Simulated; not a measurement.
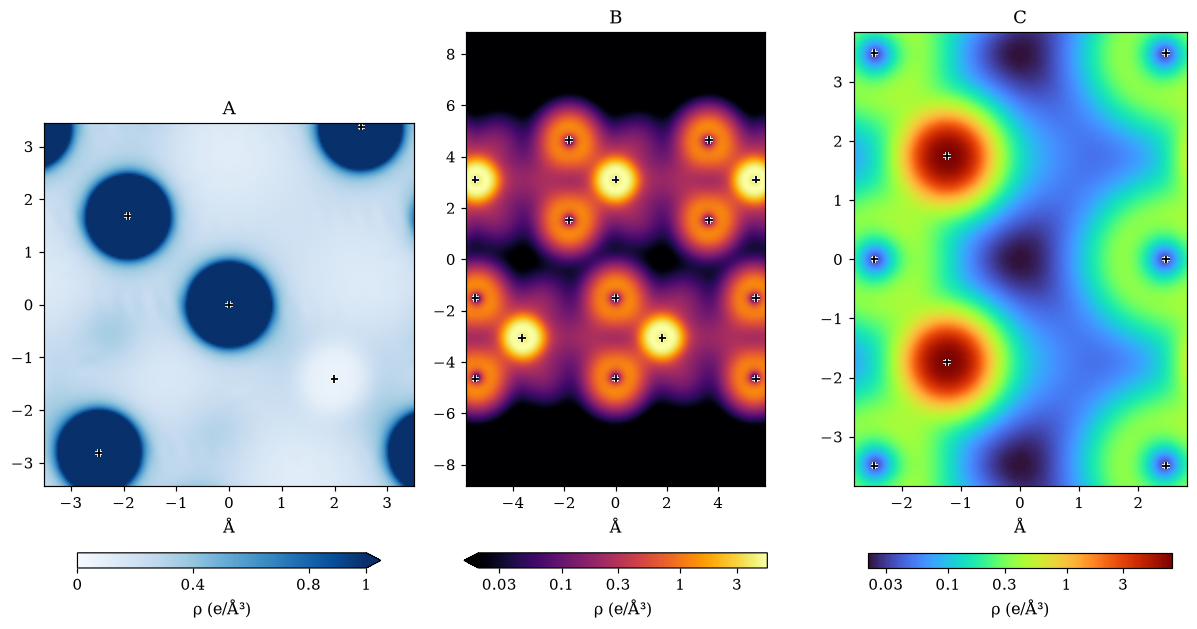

The valence charge density (pseudo) of 3 systems, each on a plane through atoms (crosses mark nuclei in the plane).

Theory: Kohn-Sham DFT of a periodic cell, PBE, built-in PAW.

System 1: AlCu, the (101) plane of the conventional cell. Space group P1; a structure from a database of computed crystals, not necessarily the ambient phase; changed on purpose from its base cell (atoms moved at random by about 0.05 A); not relaxed (largest force 0.9 eV/Å); computed pressure about 4 GPa in this cell.

```
Cu Al
1.0
     4.05572    0.00000    0.00000
     2.01030    5.98666    0.00000
     2.02130    2.08932    5.61687
Cu Al
5 5
Cartesian
  1.9825 2.5112 3.1718
  6.0539 5.5703 2.5100
  4.0266 6.0645 4.0362
  4.0464 2.0064 1.5459
  8.0477 8.0599 5.5963
  2.0342 0.5693 1.3328
  4.0199 1.5962 4.2766
  2.0398 3.5320 0.8583
  6.0491 4.5480 4.7515
  4.0859 4.0975 2.8061
```

System 2: WS₂ (slab), the (110) plane of the calculation cell, a cut from vacuum to vacuum. Not relaxed (largest force component 0.7 eV/Å).

```yaml
crystal:
  lattice:
    - [3.15800, 0.00000, 0.00000]
    - [-1.57900, 2.73491, 0.00000]
    - [0.00000, 0.00000, 24.29369]
  atoms:
    - { symbol: S, position: [0.33333, 0.66667, 0.30872] }
    - { symbol: W, position: [0.66667, 0.33333, 0.37392] }
    - { symbol: S, position: [0.33333, 0.66667, 0.43758] }
    - { symbol: S, position: [0.00000, 0.00000, 0.56242] }
    - { symbol: W, position: [0.33333, 0.66667, 0.62762] }
    - { symbol: S, position: [0.00000, 0.00000, 0.69128] }
```

System 3: SiO, the (011) plane of the conventional cell. Space group F-43m; a generated structure, not necessarily the stable one; computed pressure about −2 GPa in this cell.

```
Si O
1.0
     4.93133    0.00000    0.00000
     0.00000    0.00000   -4.93133
     0.00000    4.93133    0.00000
Si O
4 4
Direct
  0.75000 0.75000 0.25000
  0.25000 0.75000 0.75000
  0.25000 0.25000 0.25000
  0.75000 0.25000 0.75000
  0.50000 0.50000 0.00000
  0.00000 0.50000 0.50000
  0.00000 0.00000 0.00000
  0.50000 0.00000 0.50000
```

**Which map belongs to which system?**

Panel A is system 1, AlCu: the plane holds Cu and Al. Panel B is system 2, WS₂: the plane holds S and W. W–S (2.39 Å): ρ is about 0.65 e/Å³ halfway. Panel C is system 3, SiO: the plane holds Si and O. Si–O (2.14 Å): the density is about 0.46 e/Å³ at the midpoint.

Time and hardware: 3 timed runs behind this (PBE single point; inputs of 2 to 10 atoms) took 1.1 to 38 s of wall time each, on 1 to 4 threads of Arm Neoverse V1 or Intel Xeon at 2.3 GHz. Launch command of the longest: `dft run input.yaml --threads 4 --pin off --max-ram 11264MiB --backend cpu --events-out ev --progress --plain --runs-dir out`. The hosts were shared, and the program was a development build.
